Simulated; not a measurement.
## TaPtTe₅: band-structure calculation (part 1 of 2)

System: TaPtTe₅ (14 atoms in the cell).
Method: DFT PBE+D3(BJ), spin-orbit coupling, plane waves, PAW.

The structure derives from a Materials Project entry.

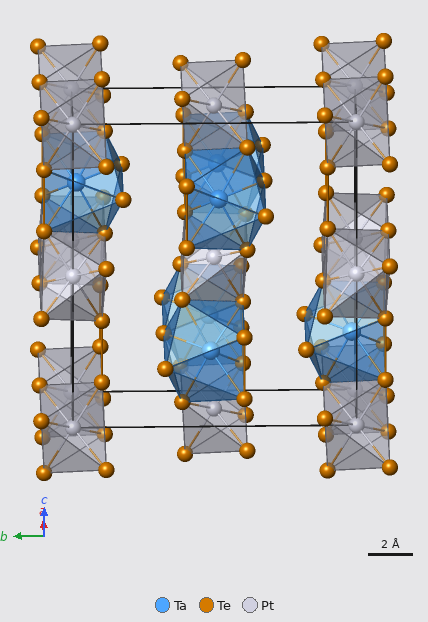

*The input geometry (polyhedral view of the cell 2 times as large as that of the calculation, set on its symmetry axes, seen at an oblique angle; polyhedra are completed across the faces of the cell).*

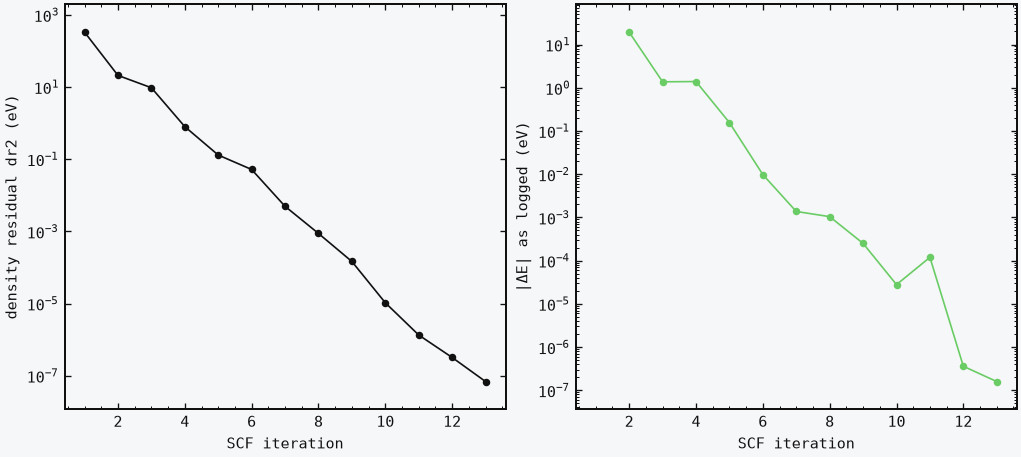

*Convergence of the self-consistent field: density residual dr2 and size of the energy change against the SCF iteration.*

The residual falls at every step.

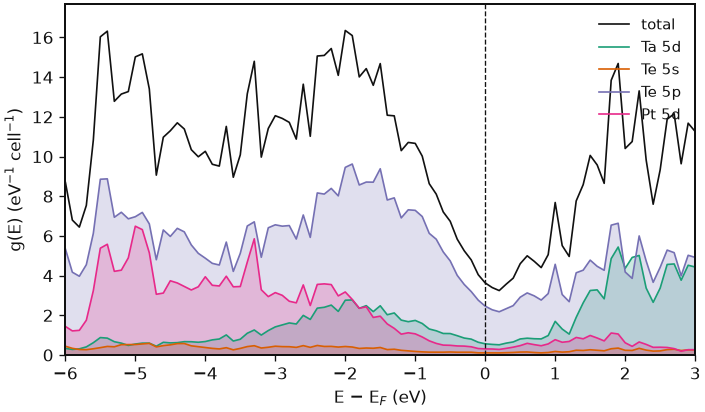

*Density of states (projected on Löwdin-orthogonalised atomic shells), with energies from the Fermi level.*

There are states at the Fermi level: a metal at this level of theory.

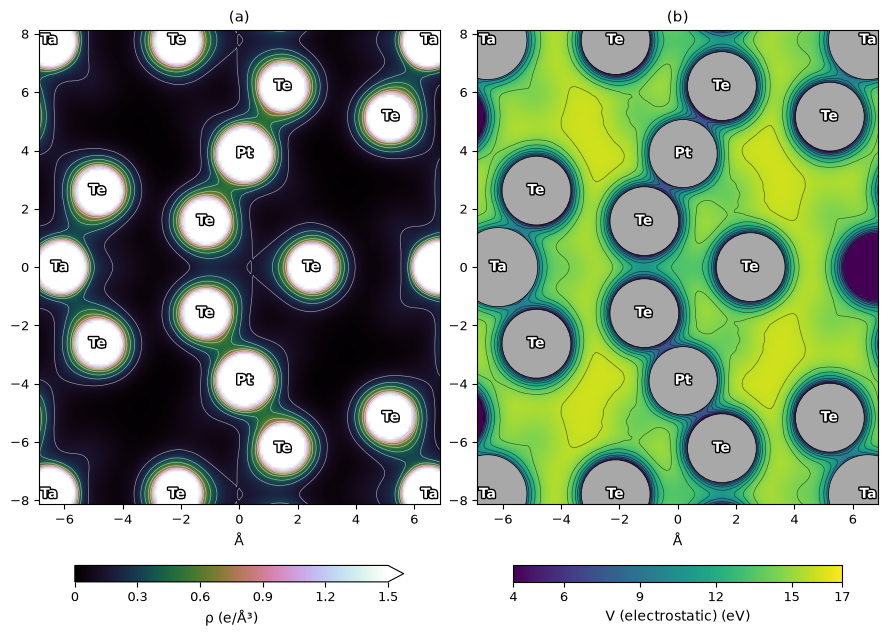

*(a) valence charge density (pseudo); (b) electrostatic potential (local pseudopotential plus Hartree) felt by an electron on the (100) plane of the conventional cell. Grey discs, where drawn, cover atomic cores.*

Te–Pt (2.67 Å): ρ at the midpoint is about 0.49 e/Å³. Te–Te (3.16 Å): the density is about 0.22 e/Å³ at the midpoint. Ta–Te (2.93 Å): ρ is about 0.35 e/Å³ halfway. Away from the nuclei the density in this plane falls to 0.01 e/Å³ at its lowest. Outside the cores the potential energy rises away from the atoms and is highest about 2.5 Å from the nearest atoms; outside the discs it spans about 11 eV, and its zero is arbitrary. Core electrons are frozen (PAW), so the fields are smoothed inside the atomic spheres.

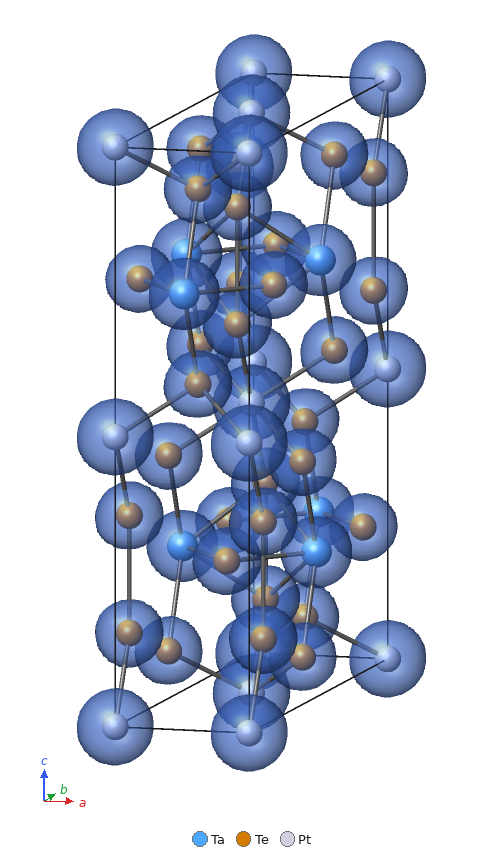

*Isosurface of the valence electron density at 0.8 e/Å³ (blue), seen slightly off an axis. Sticks mark near contacts. The outline is the cell set on symmetry axes.*

At this value the density breaks into separate islands; it holds about 70 % of the electrons treated as valence (semicore included). It is pinched off along the Te–Pt (2.67 Å), Ta–Te (2.82 Å), Te–Te (3.16 Å) and Ta–Te (2.87 Å) contacts. On the grid the lowest density along these lines, outside the cores, is 0.49 e/Å³ (Te–Pt, 2.67 Å), 0.39 e/Å³ (Ta–Te, 2.82 Å), 0.22 e/Å³ (Te–Te, 3.16 Å) and 0.37 e/Å³ (Ta–Te, 2.87 Å).

The input that produced these results follows, with the program's output.

The input:
```yaml
crystal:
  lattice:
    - [1.8521858582, -6.5264888892, 0.0]
    - [1.8521858582, 6.5264888892, 0.0]
    - [0.0, 0.0, 15.5757056091]
  atoms:
    - { symbol: Ta, position: [0.5141751299, 0.4858248701, 0.75] }
    - { symbol: Ta, position: [0.4858248701, 0.5141751299, 0.25] }
    - { symbol: Te, position: [0.1773335689, 0.8226664311, 0.75] }
    - { symbol: Te, position: [0.8226664311, 0.1773335689, 0.25] }
    - { symbol: Te, position: [0.3853812325, 0.6146187675, 0.0814164503] }
    - { symbol: Te, position: [0.6146187675, 0.3853812325, 0.9185835497] }
    - { symbol: Te, position: [0.8981440099, 0.1018559901, 0.8513275978] }
    - { symbol: Te, position: [0.1018559901, 0.8981440099, 0.1486724022] }
    - { symbol: Te, position: [0.1018559901, 0.8981440099, 0.3513275978] }
    - { symbol: Te, position: [0.8981440099, 0.1018559901, 0.6486724022] }
    - { symbol: Te, position: [0.3853812325, 0.6146187675, 0.4185835497] }
    - { symbol: Te, position: [0.6146187675, 0.3853812325, 0.5814164503] }
    - { symbol: Pt, position: [0.0, 0.0, 0.0] }
    - { symbol: Pt, position: [0.0, 0.0, 0.5] }
basis:
  ecutwfc: 420
kpoints:
  mp_grid: { grid: [10, 10, 4] }
  band_path:
    path:
      - [[0.0, 0.0, 0.0], [-0.5, 0.5, 0.0], [-0.27013492, 0.72986508, 0.0]]
      - [[0.27013492, 0.27013492, 0.0], [0.0, 0.0, 0.0], [0.0, 0.0, 0.5], [0.27013492, 0.27013492, 0.5]]
      - [[-0.27013492, 0.72986508, 0.5], [-0.5, 0.5, 0.5], [-0.5, 0.5, 0.0]]
      - [[0.0, 0.0, 0.0], [0.0, 0.5, 0.0], [0.0, 0.5, 0.5], [0.0, 0.0, 0.5], [-0.5, 0.5, 0.5]]
    npoints: 10
hamiltonian:
  xc: pbe
  dispersion: d3bj
scf:
  occupations: { method: gaussian, width: 0.1 }
output:
  forces: true
  stress: true
  eigenvalues: true
  populations: true
  dos: { projected: true, de: 0.02 }
  bader: false
  write_density: true
  write_potential: true
  elf: true
  volumetric_format: npy
magnetization:
  noncollinear: true
  spin_orbit: true
```

Launched with:
```bash
dft run input.yaml --threads 8 --pin off --max-ram 22528MiB --backend cpu --events-out ev --progress --plain --runs-dir out
```

What the program printed:
```
Engine: dft, aarch64-unknown-linux-gnu
Pseudopotentials: kind: paw_fr
Pseudopotential: Ta, paw_fr, valence charge 13, recommended cutoff 420 eV (normal), Ta.paw#standard-fr
Pseudopotential: Te, paw_fr, valence charge 16, recommended cutoff 420 eV (normal), Te.paw#standard-fr
Pseudopotential: Pt, paw_fr, valence charge 18, recommended cutoff 420 eV (normal), Pt.paw#standard-fr
Functional definition: PBE
  parameter kappa = 0.804
  parameter beta = 0.06672455060314922
  exchange = pbe_x(kappa = kappa, mu = beta*pi^2/3)
  correlation = pbe_c(beta = beta)
non-collinear run that drives no moment, with spin-orbit: no starting moment large enough to seed its density (crystal.atoms[].spin), no starting occupations that ask for one, no magnetisation constraint and no magnetic field, so the semilocal B_xc is pinned to zero
Crystal: 14 atoms, lattice volume = 376.567 Å³
Basis set: ecut = 420 eV, 7363 PW (Γ), exchange–correlation on 96×96×216 points (8 copies of the dense FFT grid, shifted against one another)
Bands: 268, of which v1, the nominal top of the filled ones, is band 222 counted from 1 (221 counted from 0)
Symmetry: 8 space group operations + 8 with time reversal
Magnetic group: BNS 63.458 (UNI 556), of the structure as read, at distance tolerance 7.2e-5 Å
k-points: 93 of 400
Projection manifold: j_resolved (fully-relativistic pseudo-atomic orbitals)
Non-local potential: Ta, projectors of the file, l = 0: 3, l = 1: 4, l = 2: 4, l = 3: 2
Non-local potential: Te, projectors of the file, l = 0: 2, l = 1: 4, l = 2: 4, l = 3: 4
Non-local potential: Pt, projectors of the file, l = 0: 3, l = 1: 4, l = 2: 4, l = 3: 2
PAW form: soft (Blöchl's): semilocal exchange-correlation on the pseudo side does not see the compensation charge
PAW one-centre angular grid: Ta, 590 points (default); XC on 64 Gauss nodes
PAW one-centre angular grid: Te, 590 points (default); XC on 64 Gauss nodes
PAW one-centre angular grid: Pt, 590 points (default); XC on 64 Gauss nodes
Initial density: superposition of atomic densities (chi_scale 0.1, normalization cell, long waves kept (reshape's long-wave potential 0.17 eV rms))
Initial wavefunctions: pseudopotential atomic-orbital guess
Functional: x = pbe(κ = 0.804, μ = 0.2195149727645171), c = pbe(β = 0.06672455060314922)
SCF iter   1: F=—  HF=-114885.603704 eV  |F-HF|=—  |Δ(HF+E_count)|=         —  Δρ=1.42e-1  dr2=3.30e2  dr2_m=0.00e0 (ungated)  ethr=3.10e-3  |M|=0.00e0 ∫|m|=0.00e0 μB  |m|>n=0.0e0 m-floor=0.0e0 τ_xc=0.0e0  β_m=0.30  ⟨swp⟩=6.9  Hψ=58496  notcnv=0  defer=994
preconditioner: auto → Kerker (q_TF=auto, 2.498 Å⁻¹)  [metal: Δε(μ)=0.003 eV  Ē_g=7.836 eV  σ=0.100 eV  W_gap=0.02  n_scr=104 (ndim 8)  ℏωp=18.2 eV  f_vac=0.048  D(μ)=5.92/eV (n_scr^D=22)]
spin=Noncollinear: Kerker preconditioning applied to the charge; magnetization (m_x, m_y, m_z) channels mix plain (no charge-response kernel on spin).
SCF iter   2: F=—  HF=-114866.279074 eV  |F-HF|=—  |Δ(HF+E_count)|=    1.93e1  Δρ=3.21e-2  dr2=2.09e1  dr2_m=0.00e0 (ungated)  ethr=3.10e-3  |M|=0.00e0 ∫|m|=0.00e0 μB  |m|>n=0.0e0 m-floor=0.0e0 τ_xc=0.0e0  β_m=0.32  ⟨swp⟩=3.1  Hψ=25135  notcnv=0  defer=3442
SCF iter   3: F=—  HF=-114864.910148 eV  |F-HF|=—  |Δ(HF+E_count)|=    1.37e0  Δρ=2.23e-2  dr2=9.52e0  dr2_m=0.00e0 (ungated)  ethr=3.10e-3  |M|=0.00e0 ∫|m|=0.00e0 μB  |m|>n=0.0e0 m-floor=0.0e0 τ_xc=0.0e0  β_m=0.52  ⟨swp⟩=2.4  Hψ=14470  notcnv=0  defer=3508
SCF iter   4: F=—  HF=-114863.520184 eV  |F-HF|=—  |Δ(HF+E_count)|=    1.39e0  Δρ=7.24e-3  dr2=7.96e-1  dr2_m=0.00e0 (ungated)  ethr=3.10e-3  |M|=0.00e0 ∫|m|=0.00e0 μB  |m|>n=0.0e0 m-floor=0.0e0 τ_xc=0.0e0  β_m=0.63  ⟨swp⟩=3.5  Hψ=18368  notcnv=0  defer=3560
SCF iter   5: F=—  HF=-114863.364448 eV  |F-HF|=—  |Δ(HF+E_count)|=   1.56e-1  Δρ=3.38e-3  dr2=1.30e-1  dr2_m=0.00e0 (ungated)  ethr=3.59e-4  |M|=0.00e0 ∫|m|=0.00e0 μB  |m|>n=0.0e0 m-floor=0.0e0 τ_xc=0.0e0  β_m=0.82  ⟨swp⟩=2.5  Hψ=15486  notcnv=0  defer=3572
SCF iter   6: F=—  HF=-114863.354663 eV  |F-HF|=—  |Δ(HF+E_count)|=   9.78e-3  Δρ=1.74e-3  dr2=5.17e-2  dr2_m=0.00e0 (ungated)  ethr=5.84e-5  |M|=0.00e0 ∫|m|=0.00e0 μB  |m|>n=0.0e0 m-floor=0.0e0 τ_xc=0.0e0  β_m=0.91  ⟨swp⟩=2.0  Hψ=14110  notcnv=0  defer=3572
SCF iter   7: F=—  HF=-114863.353296 eV  |F-HF|=—  |Δ(HF+E_count)|=   1.37e-3  Δρ=6.77e-4  dr2=4.93e-3  dr2_m=0.00e0 (ungated)  ethr=2.33e-5  |M|=0.00e0 ∫|m|=0.00e0 μB  |m|>n=0.0e0 m-floor=0.0e0 τ_xc=0.0e0  β_m=0.95  ⟨swp⟩=2.0  Hψ=13814  notcnv=0  defer=3572
SCF iter   8: F=—  HF=-114863.354332 eV  |F-HF|=—  |Δ(HF+E_count)|=   1.04e-3  Δρ=2.90e-4  dr2=8.74e-4  dr2_m=0.00e0 (ungated)  ethr=2.22e-6  |M|=0.00e0 ∫|m|=0.00e0 μB  |m|>n=0.0e0 m-floor=0.0e0 τ_xc=0.0e0  β_m=0.98  ⟨swp⟩=2.0  Hψ=14600  notcnv=0  defer=3574
SCF iter   9: F=—  HF=-114863.354582 eV  |F-HF|=—  |Δ(HF+E_count)|=   2.50e-4  Δρ=1.40e-4  dr2=1.46e-4  dr2_m=0.00e0 (ungated)  ethr=3.94e-7  |M|=0.00e0 ∫|m|=0.00e0 μB  |m|>n=0.0e0 m-floor=0.0e0 τ_xc=0.0e0  β_m=0.99  ⟨swp⟩=2.0  Hψ=14844  notcnv=0  defer=3574
SCF iter  10: F=—  HF=-114863.354609 eV  |F-HF|=—  |Δ(HF+E_count)|=   2.78e-5  Δρ=3.56e-5  dr2=1.05e-5  dr2_m=0.00e0 (ungated)  ethr=6.59e-8  |M|=0.00e0 ∫|m|=0.00e0 μB  |m|>n=0.0e0 m-floor=0.0e0 τ_xc=0.0e0  β_m=0.99  ⟨swp⟩=2.0  Hψ=14805  notcnv=0  defer=3574
SCF iter  11: F=—  HF=-114863.354728 eV  |F-HF|=—  |Δ(HF+E_count)|=   1.19e-4  Δρ=1.45e-5  dr2=1.34e-6  dr2_m=0.00e0 (ungated)  ethr=4.74e-9  |M|=0.00e0 ∫|m|=0.00e0 μB  |m|>n=0.0e0 m-floor=0.0e0 τ_xc=0.0e0  β_m=0.95  ⟨swp⟩=2.0  Hψ=21604  notcnv=0  defer=3574
SCF iter  12: F=—  HF=-114863.354728 eV  |F-HF|=—  |Δ(HF+E_count)|=   3.59e-7  Δρ=6.30e-6  dr2=3.20e-7  dr2_m=0.00e0 (ungated)  ethr=6.01e-10  |M|=0.00e0 ∫|m|=0.00e0 μB  |m|>n=0.0e0 m-floor=0.0e0 τ_xc=0.0e0  β_m=0.98  ⟨swp⟩=2.0  Hψ=19890  notcnv=0  defer=3574
SCF iter  13: F=-114863.354729 eV  HF=-114863.354729 eV  |F-HF|=2.86e-8  |Δ(HF+E_count)|=   1.59e-7  Δρ=3.20e-6  dr2=6.88e-8  dr2_m=0.00e0 (ungated)  ethr=4.50e-11  |M|=0.00e0 ∫|m|=0.00e0 μB  |m|>n=0.0e0 m-floor=0.0e0 τ_xc=0.0e0  ⟨swp⟩=18.3  Hψ=102270  notcnv=0
SCF 1 converged in 13 iterations: F = -114863.354729 eV  dr2 = 6.88e-8
  greatest PAW one-centre occupation: 1.000 electrons in one spin orbital (limit 2), on the Pt atom at site 12 (counted from 0), in its partial waves of l = 0
NSCF: frozen V_eff on 114 k-points
WARN: pass on a band path, mesh or list of k-points: the 114 k-points are solved 40 at a time at the most, because the 19.20 GiB of host memory that the pass is priced against does not hold them all with the solver's workspace as planned. The pass can take longer, above all where fewer k-points are solved at a time than the run has threads. As a rule a larger memory budget leaves room for more at once. The budget is what a run with no `--max-ram-frac` typed is planned for, 0.8 of the host's memory or its container's limit. More memory there lifts it, and so does a share over 0.88 that is typed (of such a share the budget is ten elevenths): it raises the run's memory maximum, which was set by `hard-limit-fraction`, `--max-ram-frac`'s share of the host's memory or its container's limit, at most the whole, as far as the next of its terms, where there is one: `probe`, the memory found free on the host or within its container's limit (plus what this process already holds); `override`, `--max-ram` where it is given. Any share over 0.8 that is typed lifts the line past which a step that moves the results is taken, a check withheld or the run refused, where the run's maximum is over that line (a solve whose refusal would end the run behind finished work has the maximum for that line already, as a rule); one under the present maximum lowers that maximum, and the budget with it
SCF converged after 13 iterations
Magnetization: |M| = 0.0000 μB,  M = (+0.0000, +0.0000, +0.0000) μB
Absolute magnetization: 0.0000 μB (∫|m|)
  site 0: m = (+0.0000, +0.0000, +0.0000) μB, |m| = 0.0000 μB  (R = 1.16 Å)
  site 1: m = (+0.0000, +0.0000, +0.0000) μB, |m| = 0.0000 μB  (R = 1.16 Å)
  site 2: m = (+0.0000, +0.0000, +0.0000) μB, |m| = 0.0000 μB  (R = 1.16 Å)
  site 3: m = (+0.0000, +0.0000, +0.0000) μB, |m| = 0.0000 μB  (R = 1.16 Å)
  site 4: m = (+0.0000, +0.0000, +0.0000) μB, |m| = 0.0000 μB  (R = 1.11 Å)
  site 5: m = (+0.0000, +0.0000, +0.0000) μB, |m| = 0.0000 μB  (R = 1.11 Å)
  site 6: m = (+0.0000, +0.0000, +0.0000) μB, |m| = 0.0000 μB  (R = 1.10 Å)
  site 7: m = (+0.0000, +0.0000, +0.0000) μB, |m| = 0.0000 μB  (R = 1.10 Å)
  site 8: m = (+0.0000, +0.0000, +0.0000) μB, |m| = 0.0000 μB  (R = 1.10 Å)
  site 9: m = (+0.0000, +0.0000, +0.0000) μB, |m| = 0.0000 μB  (R = 1.10 Å)
  site 10: m = (+0.0000, +0.0000, +0.0000) μB, |m| = 0.0000 μB  (R = 1.11 Å)
  site 11: m = (+0.0000, +0.0000, +0.0000) μB, |m| = 0.0000 μB  (R = 1.11 Å)
  site 12: m = (+0.0000, +0.0000, +0.0000) μB, |m| = 0.0000 μB  (R = 1.10 Å)
  site 13: m = (+0.0000, +0.0000, +0.0000) μB, |m| = 0.0000 μB  (R = 1.10 Å)
Free energy (F): -114863.354729 eV
Harris-Foulkes:  -114863.354729 eV  (|F-HF|=2.86e-8)
Internal energy: -114863.339399 eV  (E = F + TS)
E sigma→0 (E₀):  -114863.347064 eV
Entropy (-TS):   -0.015330 eV (-1.095 meV/atom)
Fermi energy:    11.893238 eV
--- Per-component energies (eV) ---
  E_band       = -3251.856512
  E_kinetic    = 3825.753674
  E_local      = -19840.468230  (includes V_loc(G=0)·N_el)
  E_nonlocal   = -2700.040233
  E_hartree    = 11062.339761
  E_xc         = -2210.180274
  E_vxc        = -2064.268754  (∫ρ·V_xc dr)
  E_paw        = -82448.457264  (= ΣΔE_a)
  E_vpaw       = -4597.520178  (= ΣTr[D̂ρ^β])
  E_aug_tail   = -0.001165  (compensation charges beyond the density's cutoff)
  E_ewald      = -22545.148172
  E_disp       = -7.137497  (pairwise vdW)
  E_smearing   = -0.015330  (= −TS)
  E_closure    = -0.000000  (closes the sum)
  Σ components = -114863.354729   (vs F -114863.354729, Δ=0.00e0)
```

Cost: the PBE+D3(BJ) single point with spin-orbit coupling behind this (14 atoms in its input) needed 34 min of wall time on 8 threads of Arm Neoverse V1. The machine was shared, so the time is rough. The program was a development build.
